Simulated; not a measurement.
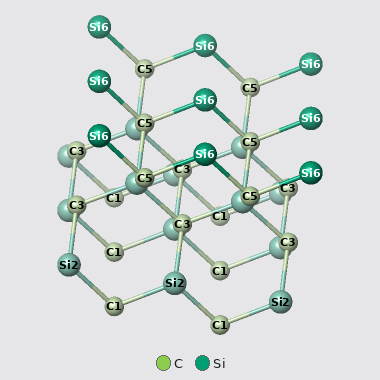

The system is N on a SiC(100) slab cut from the F-43m phase, its upper half relaxed before the scan (6 atoms of substrate and one adsorbate in a 1 × 1 cell); the picture shows it without the atoms that are moved over the map. N is moved over the surface cell; relaxed at each place: the height of the adsorbate's atoms; substrate rigid; the origin of the map has the adsorbate above Si6. Places are given modulo a cell vector. The map is drawn in real space over the plane of the surface. Grid: 8 × 8 points; 25 points were computed and 39 follow by symmetry. Energies are in eV, from the lowest grid point. Energies and slopes of some neighbouring points disagree (a jump in structure or state, or too coarse a mesh). The magnetic moment jumps between some neighbouring points. With one adsorbate in each 1 × 1 cell, its nearest image is 3.1 Å away, so neighbouring adsorbates interact. Computed with DFT PBE, scalar-relativistic, plane waves, PAW. Settings: cutoff 420 eV, k-mesh 9×9×1, gaussian smearing 0.05 eV, spin-polarised.

Range: position of N7 along the first surface vector from 0.000 to 0.875; position of N7 along the second surface vector from 0.000 to 0.875.

**What landscape does the calculation give?**

The lowest grid point is at a bridge site between two Si atoms, (0/8, 4/8) of the cell vectors. The highest grid point, a fourfold hollow over a third-layer Si atom, (4/8, 4/8) of the cell vectors, lies 3.51 eV above the lowest. At the lowest point the adsorbate has 2 Si at 1.73 Å as nearest neighbours, at the highest 4 Si at 2.34 Å. Its relaxed height above the top atom is 0.78 Å at the lowest and 0.82 Å at the highest point.

| second ↓, first → | 0/8 | 1/8 | 2/8 | 3/8 | 4/8 | 5/8 | 6/8 | 7/8 |
| --- | --- | --- | --- | --- | --- | --- | --- | --- |
| 7/8 | 2.67 | 2.72 | 2.83 | 2.82 | 2.25 | 2.82 | 2.83 | 2.72 |
| 6/8 | 2.43 | 2.40 | 2.52 | 2.72 | 2.58 | 2.72 | 2.52 | 2.40 |
| 5/8 | 1.35 | 1.37 | 1.67 | 2.51 | 3.24 | 2.51 | 1.67 | 1.37 |
| 4/8 | 0.00 | 0.19 | 1.01 | 2.48 | 3.51 | 2.48 | 1.01 | 0.19 |
| 3/8 | 1.35 | 1.37 | 1.67 | 2.51 | 3.24 | 2.51 | 1.67 | 1.37 |
| 2/8 | 2.43 | 2.40 | 2.52 | 2.72 | 2.58 | 2.72 | 2.52 | 2.40 |
| 1/8 | 2.67 | 2.72 | 2.83 | 2.82 | 2.25 | 2.82 | 2.83 | 2.72 |
| 0/8 | 2.76 | 2.80 | 2.90 | 2.83 | 2.18 | 2.83 | 2.90 | 2.80 |

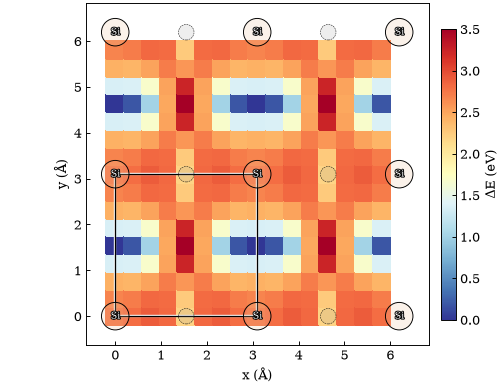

The picture shows one coloured cell a grid point, labelled circles for the atoms of the top layer and small ones for the second layer, the outline of one cell of the 2 × 2 shown.

Each point was launched as `dft run input.yaml --threads 1 --pin off --max-ram 3072MiB --backend cpu --events-out ev --progress --plain --runs-dir out`. The whole map (25 points run) took 53 min on 1 thread of Intel(R) Xeon(R) Platinum 8488C (Sapphire Rapids), with other jobs on the host.

PAW datasets: the set soft_1.
